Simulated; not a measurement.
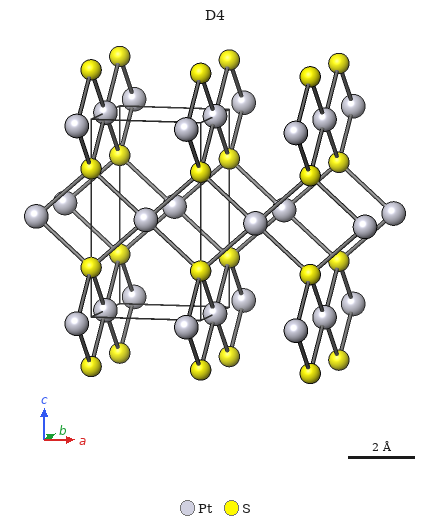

Solid PtS (set up in P4_2/mmc), relaxed (cell and atoms) with several dispersion corrections. The picture shows the result with D4. Style: ball-and-stick. Shown: the cell of the calculation, repeated 2 × 1 × 1 with one cell outlined, slightly off an axis.

Computed with an electronic-structure code: PBE, built-in PAW. Set-up: plane-wave cutoff 420 eV; k-point mesh 8 × 8 × 5; occupations fermi-dirac; smearing width 0.05 eV; no spin polarisation; cell and atoms relaxed; force threshold 0.01 eV/Å.

```json
{"dispersion correction": "D4", "volume (Å³/atom)": "18.464", "a (Å)": "3.475", "c (Å)": "6.114"}
{"dispersion correction": "none", "volume (Å³/atom)": "19.060", "a (Å)": "3.532", "c (Å)": "6.112"}
{"dispersion correction": "D3(BJ)-ATM", "volume (Å³/atom)": "18.544", "a (Å)": "3.483", "c (Å)": "6.114"}
{"dispersion correction": "D3(BJ)", "volume (Å³/atom)": "?", "a (Å)": "?", "c (Å)": "?"}
```

Question: One row is withheld. What does the calculation give there?

Answer: With D3(BJ) the volume is the smallest of the series, below D4 (18.464). The calculation gives 18.444 Å³/atom (a = 3.474 Å, c = 6.114 Å). In order of volume: D3(BJ) < D4 < D3(BJ)-ATM < none; the spread is 3.3 %.

Whether another phase lies lower wasn't checked.

Timing: 4 timed runs behind this (inputs of 4 atoms) took 9.3 to 9.8 s of wall time each, on 2 threads of Intel Xeon Platinum 8259CL (Skylake/Cascade Lake). Among them: PBE+D3(BJ) cell relaxation, 9.3 s; PBE cell relaxation, 9.5 s; PBE+D4 cell relaxation, 9.8 s. The times give a sense of scale, and aren't a controlled comparison. The hosts were shared, so the times are rough. The program was a development build.
